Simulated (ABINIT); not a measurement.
Geometry relaxation of WSi2 (part 3 of 3)

Continued. System: WSi2 (I4/mmm, 3 atoms in the cell). Method: Kohn-Sham DFT of a periodic cell, AM05, JTH PAW PBE v2.0, no spin polarisation (ABINIT 10.8.3); cutoff 517.02 eV, 8×8×8 k-mesh, fermi-dirac of 0.05 eV. The structure derives from an entry of the Crystallography Open Database.

Geometry of the input (Å; fractional positions):
```
-1.6069  1.6069  3.9150
1.6069  -1.6069  3.9150
1.6069  1.6069  -3.9150
W  0.0000  0.0000  0.0000
Si 0.6653  0.6653  -0.0000
Si 0.3347  0.3347  0.0000
```

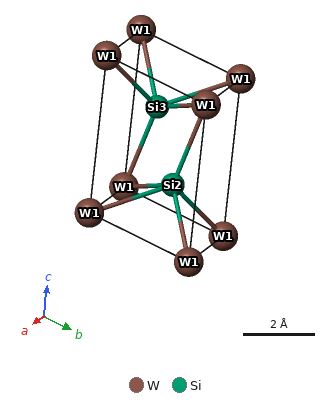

*The geometry at step 3 of the log (ball-and-stick view of the reduced cell, seen slightly off an axis; atoms are numbered from 1 in the order of the input).*

Log, continued:
```
 Cartesian coordinates (xcart) [bohr]
 -5.57879545059207E-20  3.17253825323591E-21  9.69647049379074E-21
  4.48708357917224E-16 -3.58522244041218E-16  9.81437446442416E+00
  1.25755946008872E-16 -8.08240833399243E-17  4.93310734911346E+00
 Reduced coordinates (xred)
  1.18296369276139E-21 -8.58259025051922E-21 -8.71462672068596E-21
  6.65494935916106E-01  6.65494935916106E-01  1.49374151872943E-17
  3.34505064083894E-01  3.34505064083894E-01  7.44200918499853E-18
 Cartesian forces (fcart) [Ha/bohr]; max,rms= 1.68297E-04 7.93361E-05 (free atoms)
 -0.00000000000000E+00 -1.80700362080917E-20 -1.80700362080917E-20
 -1.40705974705965E-20  2.20694749455870E-20  1.68297283201719E-04
  1.40705974705965E-20 -3.99943873749526E-21 -1.68297283201719E-04
 Gradient of E wrt nuclear positions in reduced coordinates (gred)
  1.87793575927223E-19  7.86939544215764E-20 -7.86939544215764E-20
 -1.24098056164257E-03 -1.24098056164257E-03  1.24098056164257E-03
  1.24098056164257E-03  1.24098056164257E-03 -1.24098056164257E-03
 Scale of Primitive Cell (acell) [bohr]
  8.52046666067976E+00  8.52046666067976E+00  8.52046666067976E+00
 Real space primitive translations (rprimd) [bohr]
 -3.01879919467986E+00  3.01879919467986E+00  7.37374090676881E+00
  3.01879919467986E+00 -3.01879919467986E+00  7.37374090676881E+00
  3.01879919467986E+00  3.01879919467986E+00 -7.37374090676881E+00
 Unitary Cell Volume (ucvol) [Bohr^3]=  2.68791985830337E+02
 Angles (23,13,12)= [degrees]
  1.38498932616662E+02  1.38498932616662E+02  6.01397130908528E+01
 Lengths [Bohr]
  8.52046666067976E+00  8.52046666067976E+00  8.52046666067976E+00
 Stress tensor in cartesian coordinates (strten) [Ha/bohr^3]
 -9.91618561915764E-07  0.00000000000000E+00  0.00000000000000E+00
  0.00000000000000E+00 -9.91618561912294E-07  0.00000000000000E+00
  0.00000000000000E+00  0.00000000000000E+00  1.81934882483026E-06
 Total energy (etotal) [Ha]= -7.70913460603515E+01

 Difference of energy with previous step (new-old):
           Absolute (Ha)=-1.05025E-06
           Relative     =-1.36234E-08

--- Iteration: ( 6/60) Internal Cycle: (1/1)
--------------------------------------------------------------------------------

---SELF-CONSISTENT-FIELD CONVERGENCE--------------------------------------------

--- !BeginCycle
iteration_state: {dtset: 1, itime: 6, icycle: 1, }
solver: {iscf: 17, nstep: 100, nline: 4, wfoptalg: 10, }
tolerances: {tolvrs: 1.00E-09, }
...

     iter   Etot(hartree)      deltaE(h)  residm     nres2
 ETOT  1  -77.091346178975    -7.709E+01 5.058E-08 7.987E-06
 ETOT  2  -77.091346160350     1.863E-08 1.405E-08 1.022E-06
 ETOT  3  -77.091346155486     4.864E-09 1.132E-08 1.656E-07
 ETOT  4  -77.091346154120     1.366E-09 1.256E-08 1.699E-09
 ETOT  5  -77.091346153534     5.855E-10 8.836E-09 4.413E-10

 At SCF step    5       nres2   =  4.41E-10 < tolvrs=  1.00E-09 =>converged.

 Cartesian components of stress tensor (hartree/bohr^3)
  sigma(1 1)= -7.28547519E-07  sigma(3 2)=  0.00000000E+00
  sigma(2 2)= -7.28547519E-07  sigma(3 1)=  0.00000000E+00
  sigma(3 3)=  1.76736080E-06  sigma(2 1)=  0.00000000E+00

--- !ResultsGS
iteration_state: {dtset: 1, itime: 6, icycle: 1, }
comment   : Summary of ground state results
lattice_vectors:
- [ -3.0188304,   3.0188304,   7.3736445, ]
- [  3.0188304,  -3.0188304,   7.3736445, ]
- [  3.0188304,   3.0188304,  -7.3736445, ]
lattice_lengths: [   8.52041,    8.52041,    8.52041, ]
lattice_angles: [138.498, 138.498,  60.141, ] # degrees, (23, 13, 12)
lattice_volume:   2.6879403E+02
convergence: {deltae:  5.855E-10, res2:  4.413E-10, residm:  8.836E-09, diffor: null, }
etotal    :  -7.70913462E+01
entropy   :   0.00000000E+00
fermie    :   3.97111196E-01
cartesian_stress_tensor: # hartree/bohr^3
- [ -7.28547519E-07,   0.00000000E+00,   0.00000000E+00, ]
- [  0.00000000E+00,  -7.28547519E-07,   0.00000000E+00, ]
- [  0.00000000E+00,   0.00000000E+00,   1.76736080E-06, ]
pressure_GPa:  -3.0428E-03
xred      :
- [ -5.0082E-22,  -7.0926E-21,  -7.7030E-21,  W]
- [  6.6552E-01,   6.6552E-01,   1.4924E-17, Si]
- [  3.3448E-01,   3.3448E-01,   7.4387E-18, Si]
cartesian_forces: # hartree/bohr
- [ -0.00000000E+00,  -0.00000000E+00,  -0.00000000E+00, ]
- [  1.34791732E-20,  -1.36258811E-20,   9.99826358E-05, ]
- [ -1.34791732E-20,   1.36258811E-20,  -9.99826358E-05, ]
force_length_stats: {min:   0.00000000E+00, max:   9.99826358E-05, mean:   6.66550905E-05, }
...

 Integrated electronic density in atomic spheres:
 ------------------------------------------------
 Atom  Sphere_radius  Integrated_density
    1        2.41189         11.90490574
    2        1.90945          1.55821278
    3        1.90945          1.55821278

---OUTPUT-----------------------------------------------------------------------

 Cartesian coordinates (xcart) [bohr]
 -4.31537455147674E-20 -3.35458029474656E-21  8.08006686742879E-22
 -6.72688832783081E-18  9.68342664170329E-17  9.81455440269280E+00
 -8.49797481213830E-17  1.29891819210763E-16  4.93273452442112E+00
 Reduced coordinates (xred)
 -5.00819076800313E-22 -7.09263768310307E-21 -7.70303712965627E-21
  6.65515841670943E-01  6.65515841670943E-01  1.49242198465702E-17
  3.34484158329057E-01  3.34484158329057E-01  7.43865415814391E-18
 Cartesian forces (fcart) [Ha/bohr]; max,rms= 9.99826E-05 4.71323E-05 (free atoms)
 -0.00000000000000E+00 -0.00000000000000E+00 -0.00000000000000E+00
  1.34791731973178E-20 -1.36258811148198E-20  9.99826357641641E-05
 -1.34791731973178E-20  1.36258811148198E-20 -9.99826357641641E-05
 Gradient of E wrt nuclear positions in reduced coordinates (gred)
 -0.00000000000000E+00 -0.00000000000000E+00 -0.00000000000000E+00
 -7.37236408654261E-04 -7.37236408654261E-04  7.37236408654261E-04
  7.37236408654261E-04  7.37236408654261E-04 -7.37236408654261E-04
 Scale of Primitive Cell (acell) [bohr]
  8.52040533235345E+00  8.52040533235345E+00  8.52040533235345E+00
 Real space primitive translations (rprimd) [bohr]
 -3.01883043186040E+00  3.01883043186040E+00  7.37364446355696E+00
  3.01883043186040E+00 -3.01883043186040E+00  7.37364446355696E+00
  3.01883043186040E+00  3.01883043186040E+00 -7.37364446355696E+00
 Unitary Cell Volume (ucvol) [Bohr^3]=  2.68794032858990E+02
 Angles (23,13,12)= [degrees]
  1.38498170861324E+02  1.38498170861324E+02  6.01408771622520E+01
 Lengths [Bohr]
  8.52040533235345E+00  8.52040533235345E+00  8.52040533235345E+00
 Stress tensor in cartesian coordinates (strten) [Ha/bohr^3]
 -7.28547518886319E-07  0.00000000000000E+00  0.00000000000000E+00
  0.00000000000000E+00 -7.28547518907136E-07  0.00000000000000E+00
  0.00000000000000E+00  0.00000000000000E+00  1.76736080169382E-06
 Total energy (etotal) [Ha]= -7.70913461535340E+01

 Difference of energy with previous step (new-old):
           Absolute (Ha)=-9.31826E-08
           Relative     =-1.20873E-09

--- Iteration: ( 7/60) Internal Cycle: (1/1)
--------------------------------------------------------------------------------

---SELF-CONSISTENT-FIELD CONVERGENCE--------------------------------------------

--- !BeginCycle
iteration_state: {dtset: 1, itime: 7, icycle: 1, }
solver: {iscf: 17, nstep: 100, nline: 4, wfoptalg: 10, }
tolerances: {tolvrs: 1.00E-09, }
...

     iter   Etot(hartree)      deltaE(h)  residm     nres2
 ETOT  1  -77.091346353539    -7.709E+01 1.097E-06 4.807E-05
 ETOT  2  -77.091346251332     1.022E-07 2.650E-08 3.673E-06
 ETOT  3  -77.091346238473     1.286E-08 1.473E-08 1.242E-07
 ETOT  4  -77.091346237012     1.461E-09 6.683E-09 1.646E-08
 ETOT  5  -77.091346235993     1.019E-09 1.164E-08 2.358E-10

 At SCF step    5       nres2   =  2.36E-10 < tolvrs=  1.00E-09 =>converged.

 Cartesian components of stress tensor (hartree/bohr^3)
  sigma(1 1)= -1.81943976E-08  sigma(3 2)=  0.00000000E+00
  sigma(2 2)= -1.81943976E-08  sigma(3 1)=  0.00000000E+00
  sigma(3 3)=  4.00217729E-07  sigma(2 1)=  0.00000000E+00

--- !ResultsGS
iteration_state: {dtset: 1, itime: 7, icycle: 1, }
comment   : Summary of ground state results
lattice_vectors:
- [ -3.0189602,   3.0189602,   7.3729246, ]
- [  3.0189602,  -3.0189602,   7.3729246, ]
- [  3.0189602,   3.0189602,  -7.3729246, ]
lattice_lengths: [   8.51987,    8.51987,    8.51987, ]
lattice_angles: [138.494, 138.494,  60.148, ] # degrees, (23, 13, 12)
lattice_volume:   2.6879090E+02
convergence: {deltae:  1.019E-09, res2:  2.358E-10, residm:  1.164E-08, diffor: null, }
etotal    :  -7.70913462E+01
entropy   :   0.00000000E+00
fermie    :   3.97111676E-01
cartesian_stress_tensor: # hartree/bohr^3
- [ -1.81943976E-08,   0.00000000E+00,   0.00000000E+00, ]
- [  0.00000000E+00,  -1.81943976E-08,   0.00000000E+00, ]
- [  0.00000000E+00,   0.00000000E+00,   4.00217729E-07, ]
pressure_GPa:  -3.5681E-03
xred      :
- [ -1.0711E-21,  -6.6071E-21,  -7.3796E-21,  W]
- [  6.6555E-01,   6.6555E-01,   1.4931E-17, Si]
- [  3.3445E-01,   3.3445E-01,   7.4114E-18, Si]
cartesian_forces: # hartree/bohr
- [ -0.00000000E+00,  -0.00000000E+00,  -0.00000000E+00, ]
- [ -3.36533199E-22,   3.99370967E-23,  -2.29946828E-06, ]
- [  3.36533199E-22,  -3.99370967E-23,   2.29946828E-06, ]
force_length_stats: {min:   0.00000000E+00, max:   2.29946828E-06, mean:   1.53297885E-06, }
...

 Integrated electronic density in atomic spheres:
 ------------------------------------------------
 Atom  Sphere_radius  Integrated_density
    1        2.41189         11.90620883
    2        1.90945          1.55954527
    3        1.90945          1.55954527

---OUTPUT-----------------------------------------------------------------------

 Cartesian coordinates (xcart) [bohr]
 -3.89916998023268E-20 -5.56547198485465E-21 -2.20184580109094E-21
 -8.00749784487669E-16  8.90902444512267E-16  9.81406803887358E+00
 -4.01188207505585E-16  4.45937476849427E-16  4.93178117552853E+00
 Reduced coordinates (xred)
 -1.07107282123028E-21 -6.60712256865076E-21 -7.37955598714791E-21
  6.65547836287942E-01  6.65547836287942E-01  1.49310778794363E-17
  3.34452163712058E-01  3.34452163712058E-01  7.41137117239228E-18
 Cartesian forces (fcart) [Ha/bohr]; max,rms= 2.29947E-06 1.08398E-06 (free atoms)
 -0.00000000000000E+00 -0.00000000000000E+00 -0.00000000000000E+00
 -3.36533198821910E-22  3.99370967487641E-23 -2.29946827961000E-06
  3.36533198821910E-22 -3.99370967487641E-23  2.29946827961000E-06
 Gradient of E wrt nuclear positions in reduced coordinates (gred)
 -0.00000000000000E+00 -0.00000000000000E+00 -0.00000000000000E+00
  1.69538062622148E-05  1.69538062622148E-05 -1.69538062622148E-05
 -1.69538062622148E-05 -1.69538062622148E-05  1.69538062622148E-05
 Scale of Primitive Cell (acell) [bohr]
  8.51987433969007E+00  8.51987433969007E+00  8.51987433969007E+00
 Real space primitive translations (rprimd) [bohr]
 -3.01896021012520E+00  3.01896021012520E+00  7.37292460720106E+00
  3.01896021012520E+00 -3.01896021012520E+00  7.37292460720106E+00
  3.01896021012520E+00  3.01896021012520E+00 -7.37292460720106E+00
 Unitary Cell Volume (ucvol) [Bohr^3]=  2.68790900612121E+02
 Angles (23,13,12)= [degrees]
  1.38493598315763E+02  1.38493598315763E+02  6.01478647498949E+01
 Lengths [Bohr]
  8.51987433969007E+00  8.51987433969007E+00  8.51987433969007E+00
 Stress tensor in cartesian coordinates (strten) [Ha/bohr^3]
 -1.81943975892385E-08  0.00000000000000E+00  0.00000000000000E+00
  0.00000000000000E+00 -1.81943975822996E-08  0.00000000000000E+00
  0.00000000000000E+00  0.00000000000000E+00  4.00217729096264E-07
 Total energy (etotal) [Ha]= -7.70913462359930E+01

 Difference of energy with previous step (new-old):
           Absolute (Ha)=-8.24590E-08
           Relative     =-1.06963E-09

 At Broyd/MD step   7, gradients are converged :
  max grad (force/stress) = 4.0022E-05 < tolmxf= 5.0000E-05 ha/bohr (free atoms)

================================================================================

 ----iterations are completed or convergence reached----

 Mean square residual over all n,k,spin=   16.419E-12; max=  11.638E-09
 reduced coordinates (array xred) for    3 atoms
      -0.000000000000     -0.000000000000     -0.000000000000
       0.665547836288      0.665547836288      0.000000000000
       0.334452163712      0.334452163712      0.000000000000
 rms dE/dt=  1.3843E-05; max dE/dt=  1.6954E-05; dE/dt below (all hartree)
    1       0.000000000000      0.000000000000      0.000000000000
    2       0.000016953806      0.000016953806     -0.000016953806
    3      -0.000016953806     -0.000016953806      0.000016953806

 cartesian coordinates (angstrom) at end:
    1     -0.00000000000000    -0.00000000000000    -0.00000000000000
    2     -0.00000000000000     0.00000000000000     5.19338114890014
    3     -0.00000000000000     0.00000000000000     2.60978620547960

 cartesian forces (hartree/bohr) at end:
    1     -0.00000000000000    -0.00000000000000    -0.00000000000000
    2     -0.00000000000000     0.00000000000000    -0.00000229946828
    3      0.00000000000000    -0.00000000000000     0.00000229946828
 frms,max,avg= 1.0839797E-06 2.2994683E-06   0.000E+00  0.000E+00  0.000E+00 h/b

 cartesian forces (eV/Angstrom) at end:
    1     -0.00000000000000    -0.00000000000000    -0.00000000000000
    2     -0.00000000000000     0.00000000000000    -0.00011824341311
    3      0.00000000000000    -0.00000000000000     0.00011824341311
 frms,max,avg= 5.5740479E-05 1.1824341E-04   0.000E+00  0.000E+00  0.000E+00 e/A
 length scales=  8.519874339690  8.519874339690  8.519874339690 bohr
              =  4.508523337263  4.508523337263  4.508523337263 angstroms
 Fermi (or HOMO) energy (eV) =  10.80596   Average Vxc (eV)= -12.62672
 Eigenvalues (   eV  ) for nkpt=  59  k points:
 kpt#   1, nband= 15, wtk=  0.00195, kpt=  0.0000  0.0000  0.0000 (reduced coord)
 -62.95820  -27.21021  -27.17071  -27.17071   -3.32390    3.91078    7.17259    7.45294
   8.01485    8.01485   11.56000   13.72276   13.80215   14.08535   14.08535
 prteigrs : prtvol=0 or 1, do not print more k-points.

--- !EnergyTerms
iteration_state     : {dtset: 1, itime: 7, icycle: 1, }
comment             : Components of total free energy in Hartree
kinetic             :  1.02796303835544E+01
hartree             :  1.58979765730818E+01
xc                  : -1.24762244704888E+01
Ewald energy        : -6.29529268244473E+01
psp_core            :  4.62744863410196E+00
local_psp           : -3.92675842611721E+01
PAW spherical_terms :  6.80042540465619E+00
internal            : -7.70912545607139E+01
'-kT*entropy'       : -9.37170367354877E-05
total_energy        : -7.70913482777507E+01
total_energy_eV     : -2.09776245420932E+03
...

--- !EnergyTermsDC
iteration_state     : {dtset: 1, itime: 7, icycle: 1, }
comment             : '"Double-counting" decomposition of free energy'
band_energy         : -7.72086674849176E+00
Ewald energy        : -6.29529268244473E+01
psp_core            :  4.62744863410196E+00
xc_dc               : -2.04320960187166E+01
PAW spherical_terms :  9.38718843859742E+00
internal            : -7.70912525189563E+01
'-kT*entropy'       : -9.37170367354877E-05
total_energy_dc     : -7.70913462359930E+01
total_energy_dc_eV  : -2.09776239865026E+03
...

--- !EnergyTermsWithPAWCore
iteration_state     : {dtset: 1, itime: 7, icycle: 1, }
comment             : 'Components of total free energy, including PAW core contributions'
Total energy        : -1.67123211266878E+04
Total energy DC     : -1.67123211246461E+04
Total energy (eV)   : -4.54765425245171E+05
Total energy DC (eV): -4.54765425189612E+05
...

 rms coord change=  1.6522E-04   atom, delta coord (reduced):
     1       -0.000000000000     -0.000000000000     -0.000000000000
     2        0.000247836288      0.000247836288      0.000000000000
     3       -0.000247836288     -0.000247836288     -0.000000000000

 Cartesian components of stress tensor (hartree/bohr^3)
  sigma(1 1)= -1.81943976E-08  sigma(3 2)=  0.00000000E+00
  sigma(2 2)= -1.81943976E-08  sigma(3 1)=  0.00000000E+00
  sigma(3 3)=  4.00217729E-07  sigma(2 1)=  0.00000000E+00

-Cartesian components of stress tensor (GPa)         [Pressure= -3.5681E-03 GPa]
- sigma(1 1)= -5.35297658E-04  sigma(3 2)=  0.00000000E+00
- sigma(2 2)= -5.35297658E-04  sigma(3 1)=  0.00000000E+00
- sigma(3 3)=  1.17748121E-02  sigma(2 1)=  0.00000000E+00

== END DATASET(S) ==============================================================
================================================================================

 -outvars: echo values of variables after computation  --------
            acell      8.5198743397E+00  8.5198743397E+00  8.5198743397E+00 Bohr
           etotal     -7.7091346236E+01
            fcart     -0.0000000000E+00 -0.0000000000E+00 -0.0000000000E+00
                      -3.3653319882E-22  3.9937096749E-23 -2.2994682796E-06
                       3.3653319882E-22 -3.9937096749E-23  2.2994682796E-06
            rprim     -3.5434327899E-01  3.5434327899E-01  8.6537950130E-01
                       3.5434327899E-01 -3.5434327899E-01  8.6537950130E-01
                       3.5434327899E-01  3.5434327899E-01 -8.6537950130E-01
           strten     -1.8194397589E-08 -1.8194397582E-08  4.0021772910E-07
                       0.0000000000E+00  0.0000000000E+00  0.0000000000E+00
           xangst     -2.0633518936E-20 -2.9451209403E-21 -1.1651666191E-21
                      -4.2373853730E-16  4.7144527045E-16  5.1933811489E+00
                      -2.1229965655E-16  2.3597995008E-16  2.6097862055E+00
             xred     -1.0710728212E-21 -6.6071225687E-21 -7.3795559871E-21
                       6.6554783629E-01  6.6554783629E-01  1.4931077879E-17
                       3.3445216371E-01  3.3445216371E-01  7.4113711724E-18
 Calculation completed.
```

Trajectory as extended XYZ (Å, eV, eV/Å), 7 frames, from step=0 to step=6:
```
3
Lattice="-1.6069 1.6069 3.9150 1.6069 -1.6069 3.9150 1.6069 1.6069 -3.9150" Properties=species:S:1:pos:R:3:forces:R:3 step=0 energy=-2097.75572
W     0.0000    0.0000    0.0000    0.0000   0.0000   0.0000
Si    0.0000    0.0000    5.2092    0.0000   0.0000   0.0037
Si    0.0000    0.0000    2.6207    0.0000   0.0000  -0.0037
3
Lattice="-1.6010 1.6010 3.9028 1.6010 -1.6010 3.9028 1.6010 1.6010 -3.9028" Properties=species:S:1:pos:R:3:forces:R:3 step=1 energy=-2097.76167
W     0.0000    0.0000    0.0000    0.0000   0.0000   0.0000
Si    0.0000    0.0000    5.1931    0.0000   0.0000   0.0296
Si    0.0000    0.0000    2.6125    0.0000   0.0000  -0.0296
3
Lattice="-1.5980 1.5980 3.8994 1.5980 -1.5980 3.8994 1.5980 1.5980 -3.8994" Properties=species:S:1:pos:R:3:forces:R:3 step=2 energy=-2097.76233
W     0.0000    0.0000    0.0000    0.0000   0.0000   0.0000
Si    0.0000    0.0000    5.1890    0.0000   0.0000   0.0317
Si    0.0000    0.0000    2.6098    0.0000   0.0000  -0.0317
3
Lattice="-1.5978 1.5978 3.9004 1.5978 -1.5978 3.9004 1.5978 1.5978 -3.9004" Properties=species:S:1:pos:R:3:forces:R:3 step=3 energy=-2097.76237
W     0.0000    0.0000    0.0000    0.0000   0.0000   0.0000
Si    0.0000    0.0000    5.1907    0.0000   0.0000   0.0242
Si    0.0000    0.0000    2.6101    0.0000   0.0000  -0.0242
3
Lattice="-1.5975 1.5975 3.9020 1.5975 -1.5975 3.9020 1.5975 1.5975 -3.9020" Properties=species:S:1:pos:R:3:forces:R:3 step=4 energy=-2097.76239
W     0.0000    0.0000    0.0000    0.0000   0.0000   0.0000
Si    0.0000    0.0000    5.1935    0.0000   0.0000   0.0087
Si    0.0000    0.0000    2.6105    0.0000   0.0000  -0.0087
3
Lattice="-1.5975 1.5975 3.9020 1.5975 -1.5975 3.9020 1.5975 1.5975 -3.9020" Properties=species:S:1:pos:R:3:forces:R:3 step=5 energy=-2097.76240
W     0.0000    0.0000    0.0000    0.0000   0.0000   0.0000
Si    0.0000    0.0000    5.1936    0.0000   0.0000   0.0051
Si    0.0000    0.0000    2.6103    0.0000   0.0000  -0.0051
3
Lattice="-1.5976 1.5976 3.9016 1.5976 -1.5976 3.9016 1.5976 1.5976 -3.9016" Properties=species:S:1:pos:R:3:forces:R:3 step=6 energy=-2097.76240
W     0.0000    0.0000    0.0000    0.0000   0.0000   0.0000
Si    0.0000    0.0000    5.1934    0.0000   0.0000  -0.0001
Si    0.0000    0.0000    2.6098    0.0000   0.0000   0.0001
```

Summary:

- outcome: converged
- space group (tolerance 0.01 Å): I4/mmm (139)
- electrons treated: 22
- free energy: −2097.7624 eV
- Fermi energy: 10.806 eV
- gap on the k-point mesh: none (metallic)
- pressure: 0.00 GPa
- final volume: 39.83 Å³
- largest force (length of the vector) at the end: under 0.001 eV/Å
- final cell: a = 4.509 Å, b = 4.509 Å, c = 4.509 Å, α = 138.49°, β = 138.49°, γ = 60.15°
- hardware: 1 thread of Arm Neoverse V1, 24 GiB of memory available, shared host

Remarks:

Spin–orbit coupling is left out, which matters for W.
